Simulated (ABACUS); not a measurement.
# Geometry relaxation of TaN (part 1 of 3)

- system: TaN (Fm-3m, 2 atoms in the cell)
- method: Kohn-Sham DFT of a periodic cell, PBE, PseudoDojo NC SR 0.4.1 PBE standard, no spin polarisation (ABACUS 3.10.1)

The structure derives from a Materials Project entry.

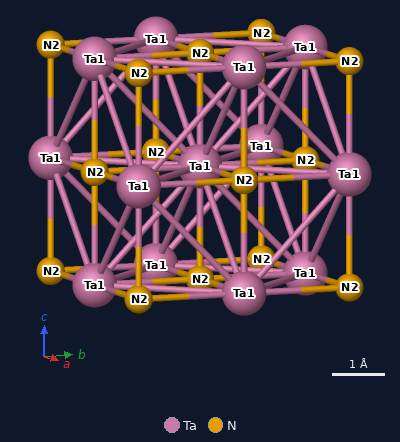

*The structure as given in the input (ball-and-stick view of the cell 4 times as large as that of the calculation, set on its symmetry axes, seen slightly off an axis; atoms are numbered from 1 in the order of the input). An atom can appear more than once, as a periodic image.*

Near neighbours in the periodic cell (some may lie outside the picture): Ta has 6 N at 2.21 Å and 12 Ta at 3.13 Å; N has 6 Ta at 2.21 Å.

Input
```
INPUT_PARAMETERS
suffix              TaN
calculation         cell-relax
basis_type          lcao
pseudo_dir          ./
orbital_dir         ./
latname             fcc
symmetry            1
dft_functional      pbe
ecutwfc             100
pseudo_rcut         7
nspin               1
nbands              13
ks_solver           genelpa
smearing_method     fd
smearing_sigma      0.00367493
scf_thr             1e-07
scf_nmax            100
mixing_type         broyden
mixing_beta         0.7
cal_force           1
cal_stress          1
out_mul             1
relax_nmax          60
force_thr_ev        0.02
relax_method        cg
out_stru            1
stress_thr          1
```

File STRU
```
ATOMIC_SPECIES
Ta 180.9479 Ta.upf
N 14.0070 N.upf

NUMERICAL_ORBITAL
Ta_confined-atom_7au_4s3p3d1f.orb
N_confined-atom_6au_3s3p2d1f.orb

LATTICE_CONSTANT
8.3575896862

ATOMIC_POSITIONS
Direct

Ta
0.0
1
0.5000000000 0.5000000000 0.5000000000 1 1 1

N
0.0
1
0.0000000000 0.0000000000 0.0000000000 1 1 1
```

File KPT
```
K_POINTS
0
Gamma
9 9 9 0 0 0
```

Run on 4 threads of Intel Xeon (Sapphire Rapids), 32 GiB of memory available, shared host.

Command:
```bash
OMP_NUM_THREADS=1 mpirun -np 4 abacus > log
```

The program's output
```
ABACUS v3.10.1

               Atomic-orbital Based Ab-initio Computation at UStc

 ------------------------------------------------------------------------------------

 READING GENERAL INFORMATION
                           global_out_dir = OUT.TaN/
                           global_in_card = INPUT
                               pseudo_dir = ./
                              orbital_dir = ./
                                    DSIZE = 4
                                    GSIZE = 1

 READING UNITCELL INFORMATION
                                    ntype = 2
                  lattice constant (Bohr) = 8.35759
              lattice constant (Angstrom) = 4.42264

 READING ATOM TYPE 1
                               atom label = Ta
                      L=0, number of zeta = 4
                      L=1, number of zeta = 3
                      L=2, number of zeta = 3
                      L=3, number of zeta = 1
             number of atom for this type = 1

 READING ATOM TYPE 2
                               atom label = N
                      L=0, number of zeta = 3
                      L=1, number of zeta = 3
                      L=2, number of zeta = 2
                      L=3, number of zeta = 1
             number of atom for this type = 1

                        TOTAL ATOM NUMBER = 2
DIRECT COORDINATES
    atom                   x                   y                   z     mag                  vx                  vy                  vz
taud_Ta1            0.5000000000        0.5000000000        0.5000000000  0.0000        0.0000000000        0.0000000000        0.0000000000
taud_N1            0.0000000000        0.0000000000        0.0000000000  0.0000        0.0000000000        0.0000000000        0.0000000000

                          Volume (Bohr^3) = 145.943
                             Volume (A^3) = 21.6265

 Lattice vectors: (Cartesian coordinate: in unit of a_0)
                 -0.5                  +0                +0.5
                   +0                +0.5                +0.5
                 -0.5                +0.5                  +0
 Reciprocal vectors: (Cartesian coordinate: in unit of 2 pi/a_0)
                   -1                  -1                  +1
                   +1                  +1                  +1
                   -1                  +1                  -1
 The esolver type has been set to : ksdft_lcao

                PAO radial cut off (Bohr) = 7

 Read in pseudopotential file is Ta.upf
                     pseudopotential type = NC
          exchange-correlation functional = PBE
                 nonlocal core correction = 1
                        valence electrons = 13
                                     lmax = 3
                           number of zeta = 4
                     number of projectors = 8
                           L of projector = 0
                           L of projector = 0
                           L of projector = 1
                           L of projector = 1
                           L of projector = 2
                           L of projector = 2
                           L of projector = 3
                           L of projector = 3
                PAO radial cut off (Bohr) = 7

 Read in pseudopotential file is N.upf
                     pseudopotential type = NC
          exchange-correlation functional = PBE
                 nonlocal core correction = 1
                        valence electrons = 5
                                     lmax = 1
                           number of zeta = 2
                     number of projectors = 4
                           L of projector = 0
                           L of projector = 0
                           L of projector = 1
                           L of projector = 1
     initial pseudo atomic orbital number = 14

 SETUP THE ELECTRONS NUMBER
            electron number of element Ta = 13
      total electron number of element Ta = 13
             electron number of element N = 5
       total electron number of element N = 5
            AUTOSET number of electrons:  = 18
                           occupied bands = 9
                                   NLOCAL = 64
                                   NBANDS = 13
                                   NBANDS = 13
                                   NLOCAL = 64

%%%%%%%%%%%%%%%%%%%%%%%%%%%%%%%%%%%%%%%%%%%%%%%%%%%%%%%%%%%%%%%%%%%%%%%%%%%%%%%%%%%%%%%%%%%%%%%%%%%%%%%%%%
 Warning: the number of valence electrons in pseudopotential > 5 for Ta: [Xe] 4f14 5d3 6s2
 Pseudopotentials with additional electrons can yield (more) accurate outcomes, but may be less efficient.
 If you're confident that your chosen pseudopotential is appropriate, you can safely ignore this warning.
%%%%%%%%%%%%%%%%%%%%%%%%%%%%%%%%%%%%%%%%%%%%%%%%%%%%%%%%%%%%%%%%%%%%%%%%%%%%%%%%%%%%%%%%%%%%%%%%%%%%%%%%%%

 SETUP THE PLANE WAVE BASIS
 energy cutoff for charge/potential (unit:Ry) = 400
            fft grid for charge/potential = [ 40, 40, 40 ]
                        fft grid division = [ 5, 5, 5 ]
        big fft grid for charge/potential = [ 8, 8, 8 ]
                                     nbxx = 128
                                     nrxx = 16000

 SETUP PLANE WAVES FOR CHARGE/POTENTIAL
                    number of plane waves = 19747
                         number of sticks = 955

 PARALLEL PW FOR CHARGE/POTENTIAL
     PROC   COLUMNS(POT)             PW
        1            239           4938
        2            239           4938
        3            239           4938
        4            238           4933
 --------------- sum -------------------
        4            955          19747
                            number of |g| = 237
                                  max |g| = 707
                                  min |g| = 3

----------- Double Check Mixing Parameters Begin ------------
mixing_type: broyden
mixing_beta: 0.7
mixing_gg0: 1
mixing_gg0_min: 0.1
mixing_ndim: 8
----------- Double Check Mixing Parameters End ------------

 LATTICE VECTORS: (CARTESIAN COORDINATE: IN UNIT OF A0)
                 -0.5                  +0                +0.5
                   +0                +0.5                +0.5
                 -0.5                +0.5                  +0
                       right hand lattice = 1
                                   NORM_A = 0.707107
                                   NORM_B = 0.707107
                                   NORM_C = 0.707107
                           ALPHA (DEGREE) = 60
                           BETA  (DEGREE) = 60
                           GAMMA (DEGREE) = 60

 The lattice vectors have been changed (STRU_SIMPLE.cif)

(for optimal symmetric configuration:)
                             BRAVAIS TYPE = 3
                     BRAVAIS LATTICE NAME = 03. Cubic F (face-centered)
                                    ibrav = 3
                                    IBRAV = 3
                                  BRAVAIS = FACE CENTERED CUBIC
                       LATTICE CONSTANT A = 1
Original cell was already a primitive cell.
                        ROTATION MATRICES = 48
              PURE POINT GROUP OPERATIONS = 48
                   SPACE GROUP OPERATIONS = 48
                              POINT GROUP = O_h
               POINT GROUP IN SPACE GROUP = O_h

 SETUP K-POINTS
                                    nspin = 1
                   Input type of k points = Monkhorst-Pack(Gamma)
                                   nkstot = 729
                       right hand lattice = 1
(for reciprocal lattice: )
                             BRAVAIS TYPE = 2
                     BRAVAIS LATTICE NAME = 02. Cubic I (body-centered)
                                    ibrav = 2
                       right hand lattice = 1
(for k-lattice: )
                             BRAVAIS TYPE = 2
                     BRAVAIS LATTICE NAME = 02. Cubic I (body-centered)
                                    ibrav = 2
                       right hand lattice = 1
                        ROTATION MATRICES = 48
                               nkstot_ibz = 35
K-POINTS REDUCTION ACCORDING TO SYMMETRY
     IBZ    DIRECT_X    DIRECT_Y    DIRECT_Z  WEIGHT  ibz2bz
       1  0.00000000  0.00000000  0.00000000  0.0014       0
       2  0.11111111  0.11111111  0.11111111  0.0110       1
       3  0.22222222  0.22222222  0.22222222  0.0110       2
       4  0.33333333  0.33333333  0.33333333  0.0110       3
       5  0.44444444  0.44444444  0.44444444  0.0110       4
       6  0.11111111  0.11111111  0.00000000  0.0082      10
       7  0.22222222  0.22222222  0.11111111  0.0329      11
       8  0.33333333  0.33333333  0.22222222  0.0329      12
       9  0.44444444  0.44444444  0.33333333  0.0329      13
      10 -0.44444444  0.44444444  0.44444444  0.0329      14
      11  0.44444444  0.33333333  0.33333333  0.0329      15
      12  0.22222222  0.22222222  0.33333333  0.0329      16
      13  0.22222222  0.11111111  0.11111111  0.0165      17
      14  0.22222222  0.22222222  0.00000000  0.0082      20
      15  0.33333333  0.11111111  0.33333333  0.0329      21
      16  0.44444444  0.44444444  0.22222222  0.0329      22
      17 -0.33333333  0.44444444  0.44444444  0.0329      23
      18 -0.44444444  0.33333333  0.33333333  0.0329      24
      19  0.44444444  0.22222222  0.22222222  0.0165      25
      20  0.33333333  0.33333333  0.00000000  0.0082      30
      21  0.44444444  0.44444444  0.11111111  0.0329      31
      22 -0.22222222  0.44444444  0.44444444  0.0329      32
      23 -0.33333333  0.33333333  0.33333333  0.0165      33
      24  0.44444444  0.44444444  0.00000000  0.0082      40
      25 -0.11111111  0.44444444  0.44444444  0.0165      41
      26  0.33333333  0.11111111  0.22222222  0.0329     102
      27  0.44444444  0.33333333  0.22222222  0.0658     103
      28 -0.44444444  0.44444444  0.33333333  0.0658     104
      29  0.44444444  0.33333333  0.11111111  0.0329     112
      30 -0.44444444  0.44444444  0.22222222  0.0658     113
[... 5 further k points ...]

                               nkstot now = 35
[... K-POINTS DIRECT COORDINATES: 35 rows ...]

           k-point number in this process = 35
       minimum distributed K point number = 35
[... stars of the k points ...]

[... K-POINTS CARTESIAN COORDINATES: 35 rows ...]

[... K-POINTS DIRECT COORDINATES: 35 rows ...]

 SETUP PLANE WAVES FOR WAVE FUNCTIONS
     energy cutoff for wavefunc (unit:Ry) = 100
              fft grid for wave functions = [ 40, 40, 40 ]
                    number of plane waves = 3383
                         number of sticks = 301

 PARALLEL PW FOR WAVE FUNCTIONS
     PROC   COLUMNS(POT)             PW
        1             75            846
        2             75            846
        3             75            846
        4             76            845
 --------------- sum -------------------
        4            301           3383

 SET NONLOCAL PSEUDOPOTENTIAL PROJECTORS
 SET NONLOCAL PSEUDOPOTENTIAL PROJECTORS
 max number of nonlocal projetors among all species is 8

 -------------------------------------------
 STEP OF RELAXATION : 1
 -------------------------------------------

 SETUP SEARCHING RADIUS FOR PROGRAM TO SEARCH ADJACENT ATOMS
                  longest orb rcut (Bohr) = 7
   longest nonlocal projector rcut (Bohr) = 2.3
                     search radius (Bohr) = 18.6
              searching radius is (Bohr)) = 18.6
         searching radius unit is (Bohr)) = 8.36
                         PeriodicBoundary = 1
                        Radius(unit:lat0) = 2.23
                                   glayer = [ 5, 5, 5 ]
                             glayer_minus = [ 4, 4, 4 ]

Find the coordinate range of the input atom(unit:lat0).
                                  min_tau = [ -4.5, -4, -4 ]
                                  max_tau = [ 4, 4.5, 4.5 ]
                                BoxNumber = [ 9, 9, 9 ]

 SETUP EXTENDED REAL SPACE GRID FOR GRID INTEGRATION
                          real space grid = [ 40, 40, 40 ]
                 big cell numbers in grid = [ 8, 8, 8 ]
             meshcell numbers in big cell = [ 5, 5, 5 ]
                        extended fft grid = [ 12, 12, 12 ]
                dimension of extened grid = [ 33, 33, 33 ]
                            UnitCellTotal = 125
              Atom number in sub-FFT-grid = 2
    Local orbitals number in sub-FFT-grid = 64
                                ParaV.nnr = 88848
                                 init_chg = atomic

 LCAO ALGORITHM --------------- ION=   1  ELEC=   1--------------------------------

 Density error is 0.115722678969
----------------------------------------------------------
     Energy           Rydberg                 eV
----------------------------------------------------------
 E_KohnSham     -150.8422708599      -2052.3143829536
 E_Harris       -151.5389996236      -2061.7938641012
 E_Fermi        1.5657798736         21.3035280951
----------------------------------------------------------

 LCAO ALGORITHM --------------- ION=   1  ELEC=   2--------------------------------

 Density error is 0.110798661977
----------------------------------------------------------
     Energy           Rydberg                 eV
----------------------------------------------------------
 E_KohnSham     -150.9687688402      -2054.0354762718
 E_Harris       -151.0564751863      -2055.2287823299
 E_Fermi        1.5410076246         20.9664843558
----------------------------------------------------------

 LCAO ALGORITHM --------------- ION=   1  ELEC=   3--------------------------------

 Density error is 0.0134922778421
----------------------------------------------------------
     Energy           Rydberg                 eV
----------------------------------------------------------
 E_KohnSham     -151.0761101700      -2055.4959299879
 E_Harris       -151.1735811249      -2056.8220903642
 E_Fermi        1.5507440516         21.0989552418
----------------------------------------------------------

 LCAO ALGORITHM --------------- ION=   1  ELEC=   4--------------------------------

 Density error is 0.0102844477359
----------------------------------------------------------
     Energy           Rydberg                 eV
----------------------------------------------------------
 E_KohnSham     -151.0754923900      -2055.4875246595
 E_Harris       -150.9549036173      -2053.8468302355
 E_Fermi        1.5433777273         20.9987312573
----------------------------------------------------------

 LCAO ALGORITHM --------------- ION=   1  ELEC=   5--------------------------------

 Density error is 0.00183314486272
----------------------------------------------------------
     Energy           Rydberg                 eV
----------------------------------------------------------
 E_KohnSham     -151.0758269178      -2055.4920761435
 E_Harris       -151.0495863709      -2055.1350551876
 E_Fermi        1.5469772199         21.0477048670
----------------------------------------------------------

 LCAO ALGORITHM --------------- ION=   1  ELEC=   6--------------------------------

 Density error is 0.000234470536288
----------------------------------------------------------
     Energy           Rydberg                 eV
----------------------------------------------------------
 E_KohnSham     -151.0758368557      -2055.4922113556
 E_Harris       -151.0728936815      -2055.4521674167
 E_Fermi        1.5477958890         21.0588434319
----------------------------------------------------------

 LCAO ALGORITHM --------------- ION=   1  ELEC=   7--------------------------------

 Density error is 8.60958740377e-06
----------------------------------------------------------
     Energy           Rydberg                 eV
----------------------------------------------------------
 E_KohnSham     -151.0758371400      -2055.4922152240
 E_Harris       -151.0758722364      -2055.4926927346
 E_Fermi        1.5479098492         21.0603939397
----------------------------------------------------------

 LCAO ALGORITHM --------------- ION=   1  ELEC=   8--------------------------------

 Density error is 3.13399458021e-06
----------------------------------------------------------
     Energy           Rydberg                 eV
----------------------------------------------------------
 E_KohnSham     -151.0758371405      -2055.4922152305
 E_Harris       -151.0758827201      -2055.4928353733
 E_Fermi        1.5479092425         21.0603856848
----------------------------------------------------------

 LCAO ALGORITHM --------------- ION=   1  ELEC=   9--------------------------------
```

The PBE cell relaxation behind this (2 atoms in its input) took 22 s (wall time) on 4 MPI ranks of Intel Xeon Platinum 8488C (Sapphire Rapids). The machine was shared, so the time is rough.
